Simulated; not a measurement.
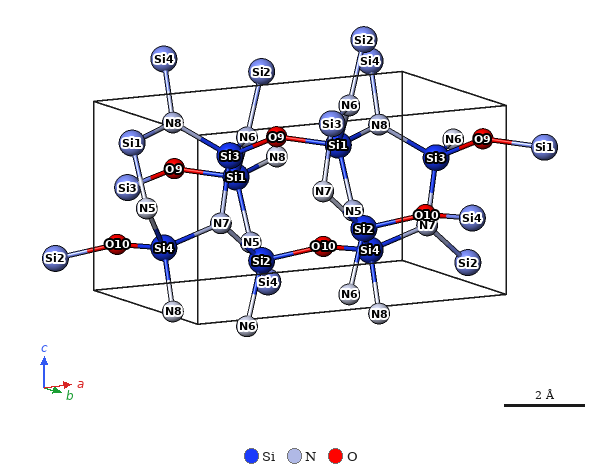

Figure 1. The structure as given in the input (ball-and-stick view of the cell 2 times as large as that of the calculation, set on its symmetry axes, seen at an oblique angle; neighbours outside the cell are drawn fainter; atoms are numbered from 1 in the order of the input).

# Si2N2O: geometry relaxation (part 1 of 2)

System: Si2N2O (Cmc2₁, 10 atoms in the cell).
Method: DFT, PBE, plane-wave PAW, default files, scalar-relativistic, frozen cores, no spin polarisation.

Its volume is 0.98 times that of the source entry. It belongs to a series of runs on one base structure; here: volume scaled by 0.98, ions relaxed. Figures and captions count atoms from 1; the log counts them from 0 in places.

Input:
```yaml
crystal:
  lattice:
    - [4.4047373583, -2.7280665587, 0.0]
    - [4.4047373583, 2.7280665587, 0.0]
    - [0.0, 0.0, 4.8164553952]
  atoms:
    - { symbol: Si, position: [0.0228910308, 0.3285840189, 0.2762139106] }
    - { symbol: Si, position: [0.9771089692, 0.6714159811, 0.7762139106] }
    - { symbol: Si, position: [0.6714159811, 0.9771089692, 0.2762139106] }
    - { symbol: Si, position: [0.3285840189, 0.0228910308, 0.7762139106] }
    - { symbol: "N", position: [0.0887238326, 0.3394986373, 0.6234382977] }
    - { symbol: "N", position: [0.9112761674, 0.6605013627, 0.1234382977] }
    - { symbol: "N", position: [0.6605013627, 0.9112761674, 0.6234382977] }
    - { symbol: "N", position: [0.3394986373, 0.0887238326, 0.1234382977] }
    - { symbol: O, position: [0.7755287608, 0.2244712392, 0.2166955834] }
    - { symbol: O, position: [0.2244712392, 0.7755287608, 0.7166955834] }
kpoints:
  mp_grid: { grid: [7, 7, 6] }
scf:
  occupations: { method: fermi_dirac, width: 0.02 }
hamiltonian:
  xc: pbe
  pseudopotentials: { kind: paw, frozen_core: stored }
output:
  forces: true
  stress: true
  populations: true
  efg: { quadrupole_moments_barn: { "N": 0.02044, O: -0.02558 } }
  write_density: true
  write_potential: true
  elf: true
  volumetric_format: npy
relax:
  f_tol: 0.02
  max_steps: 60
```

Machine: 4 threads of Intel Xeon (Granite Rapids), 64 GiB of memory available, shared host.

Launched with:
```bash
dft run input.yaml --threads 4 --pin off --max-ram 8192MiB --backend cpu --events-out ev --progress --plain --runs-dir out
```

The program's output:
```
Warning: output.stress: scf.convergence.dr2_threshold = 1e-7 eV (the SCF's general default) is looser than the 1e-9 eV advised for a printed stress (1e-10 eV for each atom of the cell: 10). What an SCF threshold leaves in a stress goes as its square root, and in the free energy as the threshold itself, and one threshold admits the most on a small cell: of the crystals measured, under no hybrid functional and no lock of the moments, on runs that ended without the residual-converged pass, on stresses that held no estimate of that error, the worst erred by over 100 MPa in a component at 1e-7 eV an atom and by under 5 at 1e-10. Every solve of this run answers to scf.convergence.dr2_threshold, and the tensor of one is reported: a single SCF on the reported geometry and on this run's grids (its basis.xc_grid and basis.ecutrho_ratio typed), with scf.convergence.dr2_threshold at 1e-9 eV or tighter, prints it and tightens no other solve. Else set scf.convergence.dr2_threshold to 1e-9 eV or tighter. The threshold is an SCF's pass mark: one that does not reach it within its budget of iterations ends unconverged, or closes short of it on a stop that the run arms, and scf.convergence.dr2_threshold's page says what that costs each kind of run
Engine: dft, x86_64-unknown-linux-gnu
Pseudopotentials: kind: paw
Pseudopotential: Si, paw, valence charge 4, recommended cutoff 420 eV (normal), Si.paw
Pseudopotential: N, paw, valence charge 5, recommended cutoff 420 eV (normal), N.paw
Pseudopotential: O, paw, valence charge 6, recommended cutoff 420 eV (normal), O.paw
Functional definition: PBE
  parameter kappa = 0.804
  parameter beta = 0.06672455060314922
  exchange = pbe_x(kappa = kappa, mu = beta*pi^2/3)
  correlation = pbe_c(beta = beta)
Crystal: 10 atoms, lattice volume = 115.753 Å³
Basis set: ecut = 420 eV, 2271 PW (Γ), exchange–correlation on 72×72×72 points (8 copies of the dense FFT grid, shifted against one another)
Bands: 34, of which v1, the nominal top of the filled ones, is band 24 counted from 1 (23 counted from 0)
Symmetry: 4 space group operations
Space group: Cmc21 (ITA 36), of the structure as read, at distance tolerance 4.9e-5 Å
k-points: 64 of 294 (time reversal used)
Non-local potential: Si, projectors of the file, l = 0: 2, l = 1: 2, l = 2: 2
Non-local potential: N, projectors of the file, l = 0: 2, l = 1: 2, l = 2: 1
Non-local potential: O, projectors of the file, l = 0: 2, l = 1: 2, l = 2: 1
PAW form: soft (Blöchl's): semilocal exchange-correlation on the pseudo side does not see the compensation charge
PAW one-centre angular grid: Si, 110 points (default); XC on 64 Gauss nodes
PAW one-centre angular grid: N, 110 points (default); XC on 64 Gauss nodes
PAW one-centre angular grid: O, 110 points (default); XC on 64 Gauss nodes
Initial density: superposition of atomic densities (neutral atoms: chi_scale 0, normalization atom), corrected by the library's trained network
Initial wavefunctions: pseudopotential atomic-orbital guess
Functional: x = pbe(κ = 0.804, μ = 0.2195149727645171), c = pbe(β = 0.06672455060314922)
SCF iter   1: F=—  HF=-5225.165075 eV  |F-HF|=—  |Δ(HF+E_count)|=         —  Δρ=2.14e-3  dr2=3.09e-3  ethr=1.77e-3  ⟨swp⟩=7.4  Hψ=11936  notcnv=0  defer=6
preconditioner: auto → Resta (q_TF=auto, 2.356 Å⁻¹)  ε∞=3.5  [insulator: Δε(μ)=5.320 eV  Ē_g=15.236 eV  σ=0.020 eV  W_gap=1.00  n_scr=22 (ndim 8)  ℏωp=23.9 eV  f_vac=0.086  D(μ)=0.00/eV (n_scr^D=0)  ε∞_Penn≈3.5]
SCF iter   2: F=—  HF=-5225.166247 eV  |F-HF|=—  |Δ(HF+E_count)|=   1.17e-3  Δρ=1.09e-3  dr2=5.00e-4  ethr=6.44e-6  ⟨swp⟩=2.3  Hψ=4652  notcnv=0  defer=237
SCF iter   3: F=—  HF=-5225.166681 eV  |F-HF|=—  |Δ(HF+E_count)|=   4.34e-4  Δρ=4.99e-4  dr2=1.31e-4  ethr=1.04e-6  ⟨swp⟩=2.8  Hψ=3586  notcnv=0  defer=237
SCF iter   4: F=—  HF=-5225.166855 eV  |F-HF|=—  |Δ(HF+E_count)|=   1.74e-4  Δρ=6.37e-5  dr2=3.11e-6  ethr=2.73e-7  ⟨swp⟩=2.0  Hψ=3526  notcnv=0  defer=237
iter 5 did not close the SCF: its close was put off for the readings that it lacked (scf_convergence_deferred on its scf_iter line)
SCF iter   5: F=-5225.166858 eV  HF=-5225.166857 eV  |F-HF|=5.91e-7  |Δ(HF+E_count)|=   1.88e-6  Δρ=2.46e-5  dr2=6.12e-7  ethr=6.48e-9  ⟨swp⟩=2.0  Hψ=3458  notcnv=0  defer=237
SCF iter   6: F=-5225.166858 eV  HF=-5225.166858 eV  |F-HF|=7.15e-8  |Δ(HF+E_count)|=   6.74e-7  Δρ=1.04e-5  dr2=1.14e-7  ethr=1.28e-9  ⟨swp⟩=7.6  Hψ=14688  notcnv=0
SCF 1 converged in 6 iterations: F = -5225.166858 eV  dr2 = 1.14e-7
  greatest PAW one-centre occupation: 0.864 electrons in one spin orbital (limit 2), on the O atom at site 9 (counted from 0), in its partial waves of l = 0
relax step   1: F+E_penalty+E_count = -5225.16685767 eV  Δ(F+E_penalty+E_count) = +0.000e0 eV  max|allowed force component| = 1.580e-1 eV/Å  Δτ_max = 0.0000 Å  (6 SCF iters, dr2 threshold 1.00e-5 eV, accepted)
Initial density: handed on by an earlier stage of this run
Initial wavefunctions: those handed on with the density
iter 1 solved again at ethr=2.63e-6 eV; its pass at ethr=3.10e-3 eV (dr2=1.26e-3 eV) is discarded
SCF iter   1: F=—  HF=-5225.172289 eV  |F-HF|=—  |Δ(HF+E_count)|=         —  Δρ=1.22e-3  dr2=1.37e-3  ethr=2.63e-6  ⟨swp⟩=2.5  Hψ=7289  notcnv=0  defer=239
preconditioner: auto → Resta (q_TF=auto, 2.356 Å⁻¹)  ε∞=3.5  [insulator: Δε(μ)=5.336 eV  Ē_g=15.217 eV  σ=0.020 eV  W_gap=1.00  n_scr=22 (ndim 8)  ℏωp=23.9 eV  f_vac=0.087  D(μ)=0.00/eV (n_scr^D=0)  ε∞_Penn≈3.5]
SCF iter   2: F=—  HF=-5225.171863 eV  |F-HF|=—  |Δ(HF+E_count)|=   4.26e-4  Δρ=6.20e-4  dr2=3.44e-4  ethr=2.63e-6  ⟨swp⟩=2.3  Hψ=3179  notcnv=0  defer=239
SCF iter   3: F=—  HF=-5225.171770 eV  |F-HF|=—  |Δ(HF+E_count)|=   9.30e-5  Δρ=1.42e-4  dr2=1.64e-5  ethr=7.16e-7  ⟨swp⟩=2.7  Hψ=3266  notcnv=0  defer=239
SCF iter   4: F=—  HF=-5225.171768 eV  |F-HF|=—  |Δ(HF+E_count)|=   2.20e-6  Δρ=4.25e-5  dr2=1.69e-6  ethr=3.41e-8  ⟨swp⟩=2.0  Hψ=3432  notcnv=0  defer=239
SCF iter   5: F=-5225.171768 eV  HF=-5225.171768 eV  |F-HF|=4.91e-8  |Δ(HF+E_count)|=   4.76e-7  Δρ=1.81e-5  dr2=3.31e-7  ethr=3.25e-9  ⟨swp⟩=10.0  Hψ=14923  notcnv=0
SCF 2 converged in 5 iterations: F = -5225.171768 eV  dr2 = 3.31e-7
relax step   2: F+E_penalty+E_count = -5225.17176799 eV  Δ(F+E_penalty+E_count) = -4.910e-3 eV  max|allowed force component| = 1.466e-1 eV/Å  Δτ_max = 0.0097 Å  (5 SCF iters, dr2 threshold 1.56e-6 eV, accepted)
SCF iter   1: F=—  HF=-5225.199004 eV  |F-HF|=—  |Δ(HF+E_count)|=         —  Δρ=7.30e-3  dr2=4.88e-2  ethr=9.76e-4  ⟨swp⟩=4.0  Hψ=6118  notcnv=0  defer=244
preconditioner: auto → Resta (q_TF=auto, 2.356 Å⁻¹)  ε∞=3.5  [insulator: Δε(μ)=5.350 eV  Ē_g=15.128 eV  σ=0.020 eV  W_gap=1.00  n_scr=22 (ndim 8)  ℏωp=23.9 eV  f_vac=0.079  D(μ)=0.00/eV (n_scr^D=0)  ε∞_Penn≈3.5]
SCF iter   2: F=—  HF=-5225.185724 eV  |F-HF|=—  |Δ(HF+E_count)|=   1.33e-2  Δρ=3.71e-3  dr2=1.26e-2  ethr=1.02e-4  ⟨swp⟩=2.0  Hψ=3085  notcnv=0  defer=244
SCF iter   3: F=—  HF=-5225.182162 eV  |F-HF|=—  |Δ(HF+E_count)|=   3.56e-3  Δρ=1.09e-3  dr2=9.08e-4  ethr=2.63e-5  ⟨swp⟩=2.1  Hψ=3444  notcnv=0  defer=244
SCF iter   4: F=—  HF=-5225.181847 eV  |F-HF|=—  |Δ(HF+E_count)|=   3.15e-4  Δρ=3.32e-4  dr2=9.19e-5  ethr=1.89e-6  ⟨swp⟩=2.0  Hψ=3435  notcnv=0  defer=244
SCF iter   5: F=—  HF=-5225.181868 eV  |F-HF|=—  |Δ(HF+E_count)|=   2.13e-5  Δρ=1.49e-4  dr2=2.24e-5  ethr=1.92e-7  ⟨swp⟩=2.0  Hψ=3398  notcnv=0  defer=244
SCF iter   6: F=—  HF=-5225.181867 eV  |F-HF|=—  |Δ(HF+E_count)|=   1.56e-6  Δρ=4.21e-5  dr2=1.76e-6  ethr=4.66e-8  ⟨swp⟩=2.0  Hψ=3021  notcnv=0  defer=244
SCF iter   7: F=-5225.181869 eV  HF=-5225.181869 eV  |F-HF|=1.46e-7  |Δ(HF+E_count)|=   1.94e-6  Δρ=1.18e-5  dr2=1.92e-7  ethr=2.80e-9  ⟨swp⟩=10.0  Hψ=15151  notcnv=0
SCF 3 converged in 7 iterations: F = -5225.181869 eV  dr2 = 1.92e-7
  greatest PAW one-centre occupation: 0.865 electrons in one spin orbital (limit 2), on the O atom at site 9 (counted from 0), in its partial waves of l = 0
relax step   3: F+E_penalty+E_count = -5225.18186879 eV  Δ(F+E_penalty+E_count) = -1.010e-2 eV  max|allowed force component| = 1.041e-1 eV/Å  Δτ_max = 0.0587 Å  (7 SCF iters, dr2 threshold 1.34e-6 eV, accepted)
SCF iter   1: F=—  HF=-5225.170131 eV  |F-HF|=—  |Δ(HF+E_count)|=         —  Δρ=4.07e-3  dr2=1.86e-2  ethr=1.10e-4  ⟨swp⟩=3.8  Hψ=5848  notcnv=0  defer=243
preconditioner: auto → Resta (q_TF=auto, 2.356 Å⁻¹)  ε∞=3.5  [insulator: Δε(μ)=5.357 eV  Ē_g=15.103 eV  σ=0.020 eV  W_gap=1.00  n_scr=22 (ndim 8)  ℏωp=23.9 eV  f_vac=0.077  D(μ)=0.00/eV (n_scr^D=0)  ε∞_Penn≈3.5]
SCF iter   2: F=—  HF=-5225.163997 eV  |F-HF|=—  |Δ(HF+E_count)|=   6.13e-3  Δρ=1.67e-3  dr2=3.47e-3  ethr=3.87e-5  ⟨swp⟩=3.1  Hψ=4239  notcnv=0  defer=242
SCF iter   3: F=—  HF=-5225.162646 eV  |F-HF|=—  |Δ(HF+E_count)|=   1.35e-3  Δρ=6.72e-4  dr2=3.54e-4  ethr=7.24e-6  ⟨swp⟩=2.0  Hψ=3459  notcnv=0  defer=242
SCF iter   4: F=—  HF=-5225.162565 eV  |F-HF|=—  |Δ(HF+E_count)|=   8.15e-5  Δρ=1.42e-4  dr2=2.10e-5  ethr=7.37e-7  ⟨swp⟩=2.0  Hψ=3446  notcnv=0  defer=242
SCF iter   5: F=-5225.162568 eV  HF=-5225.162567 eV  |F-HF|=1.55e-7  |Δ(HF+E_count)|=   2.52e-6  Δρ=2.46e-5  dr2=9.18e-7  ethr=1.14e-8  ⟨swp⟩=10.8  Hψ=15661  notcnv=0
SCF 4 converged in 5 iterations: F = -5225.162568 eV  dr2 = 9.18e-7
relax step   4: F+E_penalty+E_count = -5225.16256762 eV  Δ(F+E_penalty+E_count) = +1.930e-2 eV  max|allowed force component| = 4.283e-1 eV/Å  Δτ_max = 0.0145 Å  (5 SCF iters, dr2 threshold 5.46e-6 eV, rejected (line search))
SCF iter   1: F=—  HF=-5225.188667 eV  |F-HF|=—  |Δ(HF+E_count)|=         —  Δρ=3.37e-3  dr2=1.16e-2  ethr=3.62e-4  ⟨swp⟩=4.0  Hψ=5538  notcnv=0  defer=238
preconditioner: auto → Resta (q_TF=auto, 2.356 Å⁻¹)  ε∞=3.5  [insulator: Δε(μ)=5.359 eV  Ē_g=15.148 eV  σ=0.020 eV  W_gap=1.00  n_scr=22 (ndim 8)  ℏωp=23.9 eV  f_vac=0.079  D(μ)=0.00/eV (n_scr^D=0)  ε∞_Penn≈3.5]
SCF iter   2: F=—  HF=-5225.184837 eV  |F-HF|=—  |Δ(HF+E_count)|=   3.83e-3  Δρ=1.42e-3  dr2=2.30e-3  ethr=2.42e-5  ⟨swp⟩=3.0  Hψ=4251  notcnv=0  defer=237
SCF iter   3: F=—  HF=-5225.184037 eV  |F-HF|=—  |Δ(HF+E_count)|=   8.00e-4  Δρ=5.70e-4  dr2=2.54e-4  ethr=4.78e-6  ⟨swp⟩=2.0  Hψ=3085  notcnv=0  defer=237
SCF iter   4: F=—  HF=-5225.183977 eV  |F-HF|=—  |Δ(HF+E_count)|=   6.04e-5  Δρ=1.28e-4  dr2=1.80e-5  ethr=5.28e-7  ⟨swp⟩=2.0  Hψ=3446  notcnv=0  defer=237
SCF iter   5: F=—  HF=-5225.183850 eV  |F-HF|=—  |Δ(HF+E_count)|=   1.27e-4  Δρ=3.14e-5  dr2=1.21e-6  ethr=3.74e-8  ⟨swp⟩=3.0  Hψ=3347  notcnv=0  defer=237
SCF iter   6: F=—  HF=-5225.183850 eV  |F-HF|=—  |Δ(HF+E_count)|=   1.63e-7  Δρ=1.09e-5  dr2=1.50e-7  ethr=2.51e-9  ⟨swp⟩=2.0  Hψ=3335  notcnv=0  defer=237
SCF iter   7: F=-5225.183850 eV  HF=-5225.183850 eV  |F-HF|=1.19e-8  |Δ(HF+E_count)|=   1.03e-7  Δρ=2.87e-6  dr2=8.10e-9  ethr=2.08e-10  ⟨swp⟩=9.0  Hψ=13301  notcnv=0
SCF 5 converged in 7 iterations: F = -5225.183850 eV  dr2 = 8.10e-9
relax step   5: F+E_penalty+E_count = -5225.18384988 eV  Δ(F+E_penalty+E_count) = -1.981e-3 eV  max|allowed force component| = 1.208e-2 eV/Å  Δτ_max = 0.0073 Å  (7 SCF iters, accepted)
```

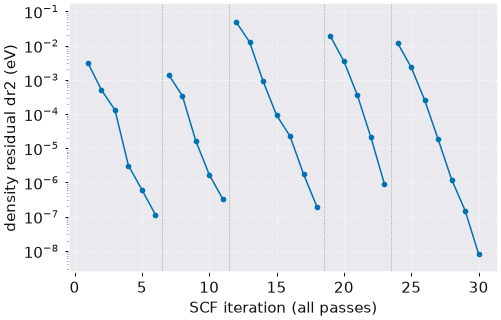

Figure 2. Convergence of the self-consistent field: density residual dr2 against the SCF iteration. The dotted lines part the SCF passes of the relaxation: geometry steps, rejected trials and re-solves on a re-selected basis. The 5 passes take 5 to 7 iterations each, 30 in all.

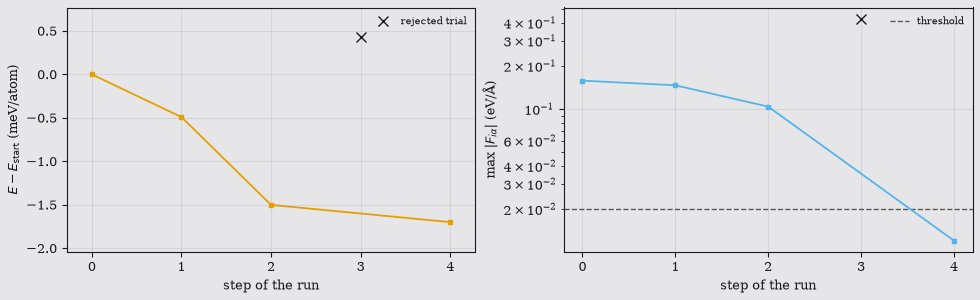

Figure 3. Progress of the relaxation, step by step (the first geometry is step 0 here and step 1 in the log).

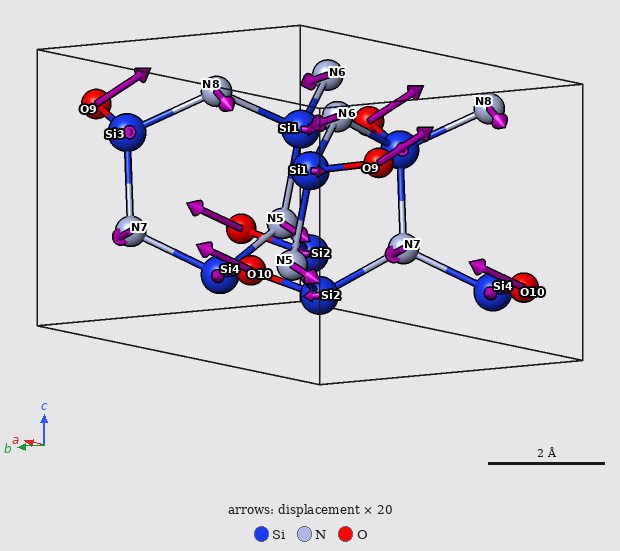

Figure 4. The starting structure with the displacements as pink arrows, magnified 20 times (ball-and-stick view of the cell 2 times as large as that of the calculation, set on its symmetry axes, seen at an oblique angle). The largest moves, 0.064 Å, are those of O9 and O10. Largest moves by element: O 0.064 Å, N 0.037 Å, Si 0.015 Å. The cell doesn't change. Among the contacts that change: Si1–O9 1.622 → 1.631 Å, Si1–N6 1.717 → 1.724 Å, Si1–N5 1.713 → 1.719 Å, Si1–N8 1.721 → 1.727 Å. Among the angles that change: Si2–O10–Si4 145.2° → 141.5°. The space group stays Cmc2_1 (No. 36). The energy falls by 1.7 meV per atom in 4 geometry steps. The largest force component goes from 0.16 to 0.012 eV/Å. The line search rejected the trial step at point 3 (counted from 0) and went back. (Atoms are counted from 1 in the order of the input.)

```
NSCF: frozen V_eff on 64 k-points
the band table was solved once a step of the walk had ended and its energy, with any forces and stress, was formed, with the checks that follow a solve (12798 applications of the Hamiltonian). They found nothing against the state; the energy, forces and stress were not computed again (output.eigenvalues in the input reference)
SCF converged after 7 iterations
Free energy (F): -5225.183850 eV
Harris-Foulkes:  -5225.183850 eV  (|F-HF|=1.19e-8)
Internal energy: -5225.183850 eV  (E = F + TS)
E sigma→0 (E₀):  -5225.183850 eV
Fermi energy:    8.259631 eV
--- Per-component energies (eV) ---
  E_band       = -68.003494
  E_kinetic    = 1080.999542
  E_local      = -2181.405831  (includes V_loc(G=0)·N_el)
  E_nonlocal   = 375.918091
  E_hartree    = 757.288402
  E_xc         = -618.668453
  E_vxc        = -694.230050  (∫ρ·V_xc dr)
  E_paw        = -2881.716921  (= ΣΔE_a)
  E_vpaw       = -163.867696  (= ΣTr[D̂ρ^β])
  E_aug_tail   = 0.005521  (compensation charges beyond the density's cutoff)
  E_ewald      = -1757.604201
  E_smearing   = -0.000000  (= −TS)
  E_closure    = -0.000000  (closes the sum)
  Σ components = -5225.183850   (vs F -5225.183850, Δ=0.00e0)
```

Timing: the run behind this (10 atoms in its input) needed 17 s of wall time on 4 threads of Intel Xeon 6975P-C (Granite Rapids). The machine was shared with other jobs. The program was a development build.
